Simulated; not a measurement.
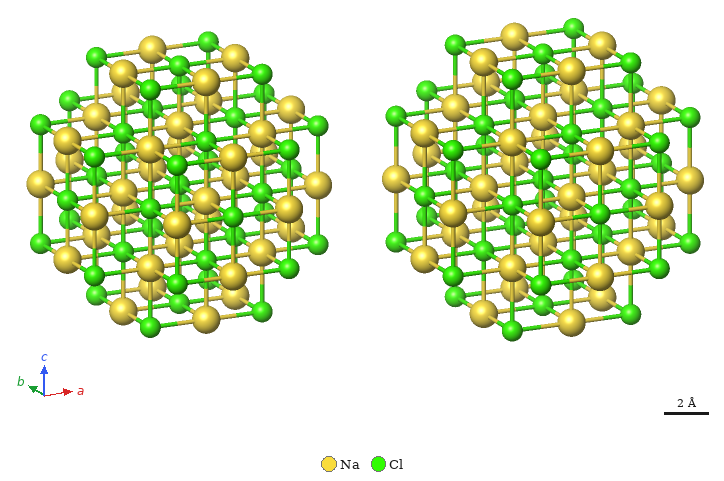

Two geometries of crystalline NaCl (a generated structure, set up in Fm-3m), drawn at one scale. One is the start of a relaxation, the other its converged end. The picture is a ball-and-stick view of the conventional cell (4 times the calculation's cell), seen slightly off an axis. Lengths and directions refer to the drawn axes.

Level of theory: DFT PBE, scalar-relativistic, plane waves, PAW. Set-up: plane-wave cutoff 420 eV; k-point mesh 8 × 8 × 8; occupations gaussian; smearing width 0.02 eV; no spin polarisation; cell and atoms relaxed; force threshold 0.01 eV/Å; at most 60 steps.

**Which one is relaxed?**

The left one is the relaxed one. Case: I → Cl, Li → Na on all its sites, cell and atoms relaxed. Over 4 accepted moves (5 points after the start) the energy falls by 43.9 meV per atom. All forces vanish by symmetry, so only the cell relaxes. The pressure goes from −2.75 to −0.01 GPa. At 1 point the geometry stayed and the basis and grid were re-selected for the new cell (energy shift of 0.2 meV per atom at most each time). The atoms keep their places relative to the cell (all moves are under 0.005 Å). The drawn cell changes as follows: a = b = c 6.034 → 5.696 Å (−5.6 %); the volume changes by −15.8 %. Some distances before and after: Cl–Na 3.017 → 2.848 Å. The space group stays Fm-3m (No. 225). The run took 7.2 s on 1 thread of AMD EPYC 7R43 64-Core Processor (Zen 3), with other jobs on the host, peak memory 0.36 GiB.
